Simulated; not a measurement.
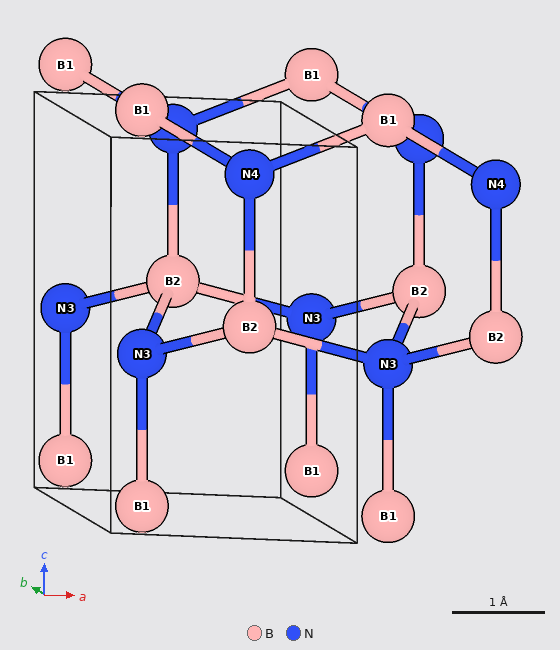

The starting point is a symmetric starting cell of BN (made from another compound by putting B in place of Al). The picture is a ball-and-stick view of the cell of the calculation, repeated 2 × 2 × 1 with one cell outlined, seen slightly off an axis.

Method: DFT PBEsol, scalar-relativistic, plane waves, PAW. (plane-wave cutoff 420 eV; k-point mesh 9 × 9 × 6; occupations gaussian; smearing width 0.02 eV; no spin polarisation)

Change: All lengths are scaled by +0.9 % (volume +2.9 %), the atoms keeping their fractional coordinates. No relaxation follows. The starting cell wasn't computed here and needn't be at equilibrium, so the pressure needn't be due to the change alone.

### What does the calculation give for the changed structure?

The pressure is −57.9 GPa (not all of it need come from the change, since the unchanged cell can be under pressure at this level too). The principal stresses (compression positive) are −43.3 GPa along c and −65.2 GPa across it. The largest forces, 0.72 eV/Å, act on B1, B2, N3 and N4; on N3 it points along −c. Some distances before and after: B–N 1.695 → 1.711 Å, B–N 1.667 → 1.683 Å. The space group stays P6_3mc (No. 186).

Run time: the PBEsol single point behind this (4 atoms in its input) took 4 s of wall time on one thread (processor not recorded). The command was `dft run input.yaml --threads 1 --pin off --max-ram 1331MiB --backend cpu --events-out ev --progress --plain --runs-dir out`. The program was a development build.
